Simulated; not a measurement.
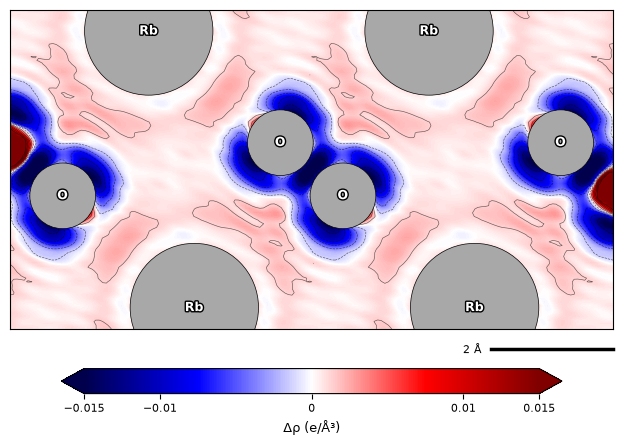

RbO$_{2}$. Difference of the valence pseudo-densities of two functionals at the same geometry, on the (11̄0) plane of the calculation cell: PBE less r2SCAN.

Both computed with an electronic-structure code (plane waves, PAW), on the same k-point mesh. Grey discs cover the atomic cores.

> Where does the change of functional move the electrons?

Against r2SCAN, PBE gives less density around O (−0.008 e/Å³ on average at 0.7 Å from the nucleus) and a change of −0.024 e/Å³ at the midpoint of O–O.

Timing: of two timed runs behind this (inputs of 3 atoms), the shorter took 2.8 min of wall time and the longer 3.4 min, on one thread of Arm Neoverse N1. The hosts were shared, and the program was a development build.
